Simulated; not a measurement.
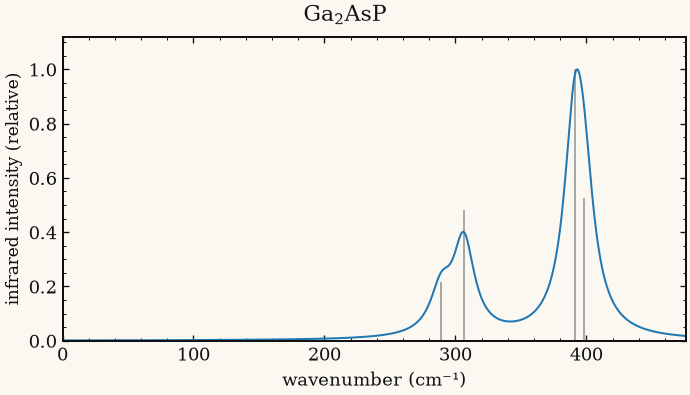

Plotted: infrared spectrum of the zone-centre phonons for Ga₂AsP, space group R3m (No. 160). Lines are broadened by Lorentzians of 20 cm⁻¹ full width; the spectrum is scaled to its strongest line. These are zero-field (TO) frequencies; inactive modes don't show.

Starting cell:
```cif
data_structure
_symmetry_space_group_name_H-M 'P 1'
_symmetry_Int_Tables_number 1
_cell_length_a 6.5682
_cell_length_b 6.5682
_cell_length_c 6.5682
_cell_angle_alpha 33.528
_cell_angle_beta 33.528
_cell_angle_gamma 33.528
_cell_volume 77.00
loop_
_atom_site_label
_atom_site_type_symbol
_atom_site_fract_x
_atom_site_fract_y
_atom_site_fract_z
_atom_site_occupancy
Ga1 Ga 0.99733 0.99733 0.99733 1
Ga2 Ga 0.50277 0.50277 0.50277 1
P1 P 0.62542 0.62542 0.62542 1
As1 As 0.12448 0.12448 0.12448 1
```

How it was computed, with an electronic-structure code: infrared-active and silent optical phonons at the zone centre of an insulator with atoms at rest in the given cell, intensity summed over the level, zero macroscopic field, imaginary frequencies are negative; PAW. Level: PBEsol, no spin polarisation.

wave cutoff 420 eV; k mesh 12×12×12; occupations fixed; pressure 10 GPa.

Which are the strongest infrared lines?

The strongest infrared line is at 391.2 cm⁻¹, followed by 398.2 (53 % of it), 306.4 (48 % of it) and 289.1 (22 % of it).

Keep in mind: response not fully shown to be converged on the k mesh.

The computed values:

```json
{"frequency (cm⁻¹)": "54.0", "degeneracy": "2", "infrared ((D/Å)²/amu)": "0.001"}
{"frequency (cm⁻¹)": "234.5", "degeneracy": "1", "infrared ((D/Å)²/amu)": "0.001"}
{"frequency (cm⁻¹)": "289.1", "degeneracy": "1", "infrared ((D/Å)²/amu)": "1.95"}
{"frequency (cm⁻¹)": "306.4", "degeneracy": "2", "infrared ((D/Å)²/amu)": "4.34"}
{"frequency (cm⁻¹)": "391.2", "degeneracy": "2", "infrared ((D/Å)²/amu)": "8.97"}
{"frequency (cm⁻¹)": "398.2", "degeneracy": "1", "infrared ((D/Å)²/amu)": "4.73"}
```

A run of the PBEsol phonon calculation behind this took 17 min of wall time on 2 threads of Arm Neoverse V2, with a peak memory of 4.4 GiB. Command: `dft run input.yaml --threads 2 --pin off --max-ram 6144MiB --backend cpu --events-out ev --progress --plain --runs-dir out`. The host was shared, and the program was a development build.
